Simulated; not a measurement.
**What a change does: single-point calculation on Ta12N**

System: Ta12N (slab, 13 atoms in the cell).
Method of run 1: DFT PBE+D3(BJ), scalar-relativistic, plane waves, PAW, PAW set soft_1, no spin polarisation.

The structure derives from an entry of the Crystallography Open Database. Text and figures count atoms from 1; the logs count them from 0 in places.

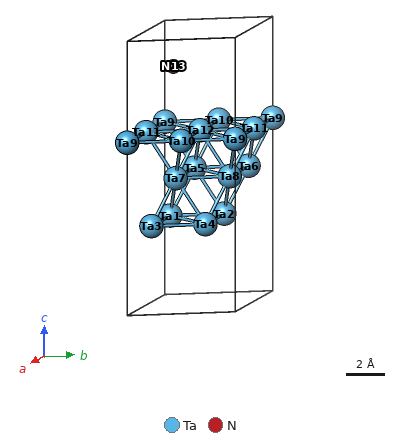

**Figure 1.** The input geometry (ball-and-stick view of the cell of the calculation, with the vacuum cut short, seen slightly off an axis; atoms are numbered from 1 in the order of the input). An atom can appear more than once, as a periodic image.

## The input, run 1
```yaml
crystal:
  lattice:
    - [5.9135916889, 0.0, 0.0]
    - [-2.9567958445, 5.1213206302, 0.0]
    - [0.0, 0.0, 22.1284273952]
  atoms:
    - { symbol: Ta, position: [0.3333333333, 0.1666666667, 0.1807629584] }
    - { symbol: Ta, position: [0.3333333333, 0.6666666667, 0.1807629584] }
    - { symbol: Ta, position: [0.8333333333, 0.1666666667, 0.1807629584] }
    - { symbol: Ta, position: [0.8333333333, 0.6666666667, 0.1807629584] }
    - { symbol: Ta, position: [0.1666666667, 0.3333333333, 0.2898630609] }
    - { symbol: Ta, position: [0.1666666667, 0.8333333333, 0.2898630609] }
    - { symbol: Ta, position: [0.6666666667, 0.3333333333, 0.2898630609] }
    - { symbol: Ta, position: [0.6666666667, 0.8333333333, 0.2898630609] }
    - { symbol: Ta, position: [0.0, 0.0, 0.3989631634] }
    - { symbol: Ta, position: [0.0, 0.5, 0.3989631634] }
    - { symbol: Ta, position: [0.5, 0.0, 0.3989631634] }
    - { symbol: Ta, position: [0.5, 0.5, 0.3989631634] }
    - { symbol: "N", position: [0.25, 0.1666666667, 0.5480926041] }
basis:
  ecutwfc: 420
kpoints:
  mp_grid: { grid: [6, 6, 1] }
hamiltonian:
  xc: pbe
  pseudopotentials: { kind: paw, paw: { folder: soft_1 } }
  dispersion: d3bj
scf:
  occupations: { method: gaussian, width: 0.1 }
output:
  forces: true
  eigenvalues: true
efield:
  axis: 3
  dipole_correction: true
  ramp_width: 0.04
```

Launched with:
```bash
dft run input.yaml --threads 2 --pin off --max-ram 6144MiB --backend cpu --events-out ev --progress --plain --runs-dir out
```

Hardware: 2 threads of Arm Neoverse N1, 98 GiB of memory available, shared host.

## Output, shortened to warnings, some set-up lines, iterations and results (run 1)
```
Basis set: ecut = 420 eV, 13081 PW (Γ), exchange–correlation on 80×80×300 points (8 copies of the dense FFT grid, shifted against one another)
Symmetry: 1 space group operations
k-points: 20 of 36 (time reversal used)
Initial density: superposition of atomic densities (neutral atoms: chi_scale 0, normalization atom)
[...]
SCF iter   1: F=—  HF=-119576.120137 eV  |F-HF|=—  |Δ(HF+E_count)|=         —  Δρ=4.70e-2  dr2=7.51e1  ethr=3.10e-3  p=-0.000 e·Å  D=-4.86e-7 V/Å  ΔV_dip=0.00 eV  …
SCF iter   2: F=—  HF=-119573.744825 eV  |F-HF|=—  |Δ(HF+E_count)|=    2.38e0  Δρ=4.69e-2  dr2=8.17e1  ethr=3.10e-3  p=-0.736 e·Å  D=-1.99e-1 V/Å  ΔV_dip=4.40 eV  …
SCF iter   3: F=—  HF=-119569.554411 eV  |F-HF|=—  |Δ(HF+E_count)|=    4.19e0  Δρ=7.44e-3  dr2=7.14e-1  ethr=3.10e-3  p=-0.317 e·Å  D=-8.57e-2 V/Å  ΔV_dip=1.90 eV  …
SCF iter   4: F=—  HF=-119569.549581 eV  |F-HF|=—  |Δ(HF+E_count)|=   4.83e-3  Δρ=7.60e-3  dr2=3.72e-1  ethr=4.43e-4  p=-0.344 e·Å  D=-9.28e-2 V/Å  ΔV_dip=2.05 eV  …
SCF iter   5: F=—  HF=-119569.588112 eV  |F-HF|=—  |Δ(HF+E_count)|=   3.85e-2  Δρ=1.47e-2  dr2=8.10e-1  ethr=2.31e-4  p=-0.342 e·Å  D=-9.22e-2 V/Å  ΔV_dip=2.04 eV  …
[... 7 lines ...]
SCF iter  13: F=—  HF=-119569.546525 eV  |F-HF|=—  |Δ(HF+E_count)|=   1.98e-4  Δρ=4.76e-5  dr2=3.69e-5  ethr=1.81e-8  p=-0.345 e·Å  D=-9.31e-2 V/Å  ΔV_dip=2.06 eV  …
SCF iter  14: F=—  HF=-119569.546525 eV  |F-HF|=—  |Δ(HF+E_count)|=   1.74e-7  Δρ=2.69e-5  dr2=2.90e-6  ethr=1.81e-8  p=-0.344 e·Å  D=-9.30e-2 V/Å  ΔV_dip=2.06 eV  …
SCF iter  15: F=—  HF=-119569.546526 eV  |F-HF|=—  |Δ(HF+E_count)|=   5.19e-7  Δρ=4.73e-6  dr2=1.10e-7  ethr=1.80e-9  p=-0.344 e·Å  D=-9.29e-2 V/Å  ΔV_dip=2.06 eV  …
SCF iter  16: F=-119569.546526 eV  HF=-119569.546526 eV  |F-HF|=2.71e-8  |Δ(HF+E_count)|=   2.22e-7  Δρ=2.68e-6  dr2=4.76e-8  ethr=6.21e-11  p=-0.344 e·Å  D=-9.29e-2 V/Å  …
SCF 1 converged in 16 iterations: F = -119569.546526 eV  dr2 = 4.76e-8
SCF converged after 16 iterations
Free energy (F): -119569.546526 eV
Harris-Foulkes:  -119569.546526 eV  (|F-HF|=2.71e-8)
Internal energy: -119569.378458 eV  (E = F + TS)
E sigma→0 (E₀):  -119569.462492 eV
Entropy (-TS):   -0.168068 eV (-12.928 meV/atom)
Fermi energy:    2.524535 eV
Dipole field:    D = -0.092951 V/Å  (p = -0.344251 e·Å, saw-weighted, corrected)
Work function:   Φ+ = 6.7034 eV   Φ− = 4.6466 eV
Levels:          The Fermi level and band energies are counted from a zero that moves with the ramp; work functions are not
--- Per-component energies (eV) ---
  E_band       = -3831.840846
  E_kinetic    = 4803.976085
  E_local      = -130986.812872  (includes V_loc(G=0)·N_el)
  E_nonlocal   = -94.180909
  E_hartree    = 63282.931417
  E_xc         = -3890.598525
  E_vxc        = -2846.690685  (∫ρ·V_xc dr)
  E_paw        = -99779.438839  (= ΣΔE_a)
  E_vpaw       = -1252.033947  (= ΣTr[D̂ρ^β])
  E_aug_tail   = 0.001794  (compensation charges beyond the density's cutoff)
  E_efield     = 0.015999  (sawtooth field / dipole correction)
  E_vefield    = -22.004680  (∫n·V_field dr)
  E_ewald      = 47099.865231
  E_disp       = -5.137839  (pairwise vdW)
  E_smearing   = -0.168068  (= −TS)
  E_closure    = 0.000000  (closes the sum)
  Σ components = -119569.546526   (vs F -119569.546526, Δ=0.00e0)
--- Forces (eV/Å), atoms counted from 1 ---
  atom   1  Ta     0.00810158    -0.00317970    -0.13160832
  atom   2  Ta     0.03023142     0.03141310    -0.09481413
  atom   3  Ta    -0.01538585    -0.03433539    -0.09865436
  atom   4  Ta    -0.01999068     0.00654720    -0.10065580
  atom   5  Ta     0.02113604     0.00228305     0.01545017
  atom   6  Ta     0.03290422     0.02509434    -0.00394630
  atom   7  Ta    -0.01993479    -0.03668580     0.00758297
  atom   8  Ta    -0.02200118     0.00314124    -0.13393285
  atom   9  Ta    -0.07299903    -0.05977166     1.15070781
  atom  10  Ta    -0.07607964     0.00420547     0.31031322
  atom  11  Ta     0.13650072    -0.05802883     0.38954132
  atom  12  Ta     0.04571006     0.13447555     0.69331566
  atom  13  N     -0.04820048    -0.01515964    -2.00326813
  max |Σ_I F_I| component: 3.13e-5 eV/Å
```

For run 2 the input was changed thus:
```diff
-  mp_grid: { grid: [6, 6, 1] }
+  mp_grid: { grid: [2, 2, 1] }
+accuracy: medium
```

Predict how the results change.

The free energy of run 2 is 34.4 meV per atom lower, the joint effect of these numerical settings. The largest force goes from 2.004 to 1.924 eV/Å. The number of SCF iterations is the same. The irreducible k-points go from 20 to 4. On the same kind of shared host run 2 took about 0.15 times as long.

## Output, shortened to warnings, some set-up lines, iterations and results (run 2)
```
Basis set: ecut = 420 eV, 13081 PW (Γ), exchange–correlation on 80×80×300 points (8 copies of the dense FFT grid, shifted against one another)
Symmetry: 1 space group operations
k-points: 4
Initial density: superposition of atomic densities (neutral atoms: chi_scale 0, normalization atom)
[...]
SCF iter   1: F=—  HF=-119575.822145 eV  |F-HF|=—  |Δ(HF+E_count)|=         —  Δρ=3.81e-2  dr2=4.73e1  ethr=3.10e-3  p=-0.000 e·Å  D=-4.86e-7 V/Å  ΔV_dip=0.00 eV  …
SCF iter   2: F=—  HF=-119571.347616 eV  |F-HF|=—  |Δ(HF+E_count)|=    4.47e0  Δρ=3.58e-2  dr2=3.55e1  ethr=3.10e-3  p=-0.568 e·Å  D=-1.53e-1 V/Å  ΔV_dip=3.40 eV  …
SCF iter   3: F=—  HF=-119570.022263 eV  |F-HF|=—  |Δ(HF+E_count)|=    1.33e0  Δρ=1.59e-2  dr2=2.19e0  ethr=3.10e-3  p=-0.308 e·Å  D=-8.31e-2 V/Å  ΔV_dip=1.84 eV  …
SCF iter   4: F=—  HF=-119570.165919 eV  |F-HF|=—  |Δ(HF+E_count)|=   1.44e-1  Δρ=2.77e-2  dr2=5.45e0  ethr=1.36e-3  p=-0.353 e·Å  D=-9.54e-2 V/Å  ΔV_dip=2.11 eV  …
SCF iter   5: F=—  HF=-119570.024217 eV  |F-HF|=—  |Δ(HF+E_count)|=   1.42e-1  Δρ=1.38e-2  dr2=1.53e0  ethr=1.36e-3  p=-0.334 e·Å  D=-9.01e-2 V/Å  ΔV_dip=1.99 eV  …
[... 7 lines ...]
SCF iter  13: F=—  HF=-119569.993102 eV  |F-HF|=—  |Δ(HF+E_count)|=   1.76e-4  Δρ=2.87e-5  dr2=1.05e-5  ethr=9.99e-9  p=-0.341 e·Å  D=-9.20e-2 V/Å  ΔV_dip=2.04 eV  …
SCF iter  14: F=—  HF=-119569.993106 eV  |F-HF|=—  |Δ(HF+E_count)|=   3.88e-6  Δρ=1.42e-5  dr2=8.33e-7  ethr=6.53e-9  p=-0.340 e·Å  D=-9.18e-2 V/Å  ΔV_dip=2.03 eV  …
SCF iter  15: F=—  HF=-119569.993107 eV  |F-HF|=—  |Δ(HF+E_count)|=   1.16e-6  Δρ=4.73e-6  dr2=2.55e-7  ethr=5.18e-10  p=-0.340 e·Å  D=-9.17e-2 V/Å  ΔV_dip=2.03 eV  …
SCF iter  16: F=-119569.993107 eV  HF=-119569.993107 eV  |F-HF|=1.23e-7  |Δ(HF+E_count)|=   9.60e-8  Δρ=3.03e-6  dr2=4.26e-8  ethr=6.21e-11  p=-0.339 e·Å  D=-9.17e-2 V/Å  …
SCF 1 converged in 16 iterations: F = -119569.993107 eV  dr2 = 4.26e-8
SCF converged after 16 iterations
Free energy (F): -119569.993107 eV
Harris-Foulkes:  -119569.993107 eV  (|F-HF|=1.23e-7)
Internal energy: -119569.839229 eV  (E = F + TS)
E sigma→0 (E₀):  -119569.916168 eV
Entropy (-TS):   -0.153878 eV (-11.837 meV/atom)
Fermi energy:    2.519759 eV
Dipole field:    D = -0.091685 V/Å  (p = -0.339565 e·Å, saw-weighted, corrected)
Work function:   Φ+ = 6.6791 eV   Φ− = 4.6502 eV
Levels:          The Fermi level and band energies are counted from a zero that moves with the ramp; work functions are not
--- Per-component energies (eV) ---
  E_band       = -3833.890393
  E_kinetic    = 4799.574503
  E_local      = -130981.119957  (includes V_loc(G=0)·N_el)
  E_nonlocal   = -93.972439
  E_hartree    = 63281.103920
  E_xc         = -3890.488996
  E_vxc        = -2846.399437  (∫ρ·V_xc dr)
  E_paw        = -99779.681013  (= ΣΔE_a)
  E_vpaw       = -1252.475162  (= ΣTr[D̂ρ^β])
  E_aug_tail   = 0.001793  (compensation charges beyond the density's cutoff)
  E_efield     = 0.015567  (sawtooth field / dipole correction)
  E_vefield    = -21.705561  (∫n·V_field dr)
  E_ewald      = 47099.865231
  E_disp       = -5.137839  (pairwise vdW)
  E_smearing   = -0.153878  (= −TS)
  E_closure    = 0.000000  (closes the sum)
  Σ components = -119569.993107   (vs F -119569.993107, Δ=0.00e0)
--- Forces (eV/Å), atoms counted from 1 ---
  atom   1  Ta     0.03001014     0.00021804    -0.21749060
  atom   2  Ta     0.03235743     0.03620760    -0.06327942
  atom   3  Ta    -0.02336279    -0.03325757    -0.08502659
  atom   4  Ta    -0.01873698     0.00077885    -0.10929976
  atom   5  Ta     0.00519962    -0.00123281    -0.05277683
  atom   6  Ta     0.01306736     0.02034740    -0.05786869
  atom   7  Ta    -0.02720583    -0.03097461    -0.06915770
  atom   8  Ta     0.00269111     0.00103804    -0.11845271
  atom   9  Ta    -0.00304607     0.02499252     1.05441226
  atom  10  Ta    -0.01892696    -0.01439507     0.53121597
  atom  11  Ta     0.05240581    -0.03665500     0.43380128
  atom  12  Ta    -0.01358898     0.03656561     0.67743445
  atom  13  N     -0.03087719    -0.00362470    -1.92346398
  max |Σ_I F_I| component: 4.77e-5 eV/Å
```

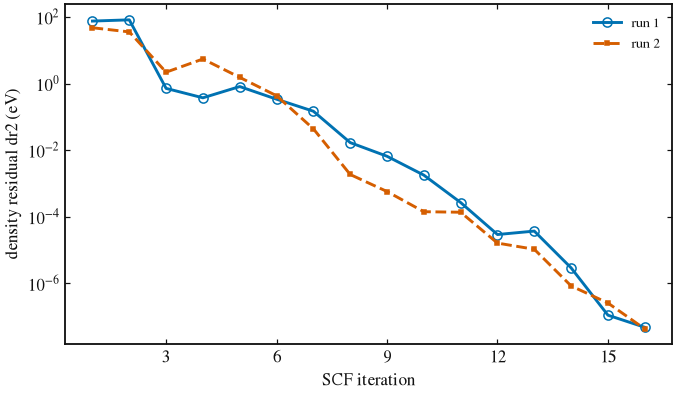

**Figure 2.** Convergence of the two runs: density residual dr2 against the SCF iteration. Run 1 takes 16 iterations in all, and run 2 takes 16.

## The two runs side by side

| quantity | run 1 | run 2 |
| --- | --- | --- |
| outcome | converged | converged |
| free energy per atom (eV) | −9197.6574 | −9197.6918 |
| energy per atom, smearing taken to zero (eV) | −9197.6510 | −9197.6859 |
| gap on the mesh (eV) | 0.00 | 0.00 |
| work function (eV) | 6.70 | – |
| largest force (eV/Å) | 2.004 | 1.924 |
| SCF iterations | 16 | 16 |
| irreducible k-points | 20 | 4 |
| plane waves at Γ | 13081 | 13081 |
| wall time (shared host) | 2.5 min | 22 s |

For both runs: Spin–orbit coupling is left out, which matters for Ta. The cell holds an odd number of electrons but the run has no spin polarisation. For run 2: These settings are looser than, or depart from, a standard set-up, so the numbers are not reference values for this system.
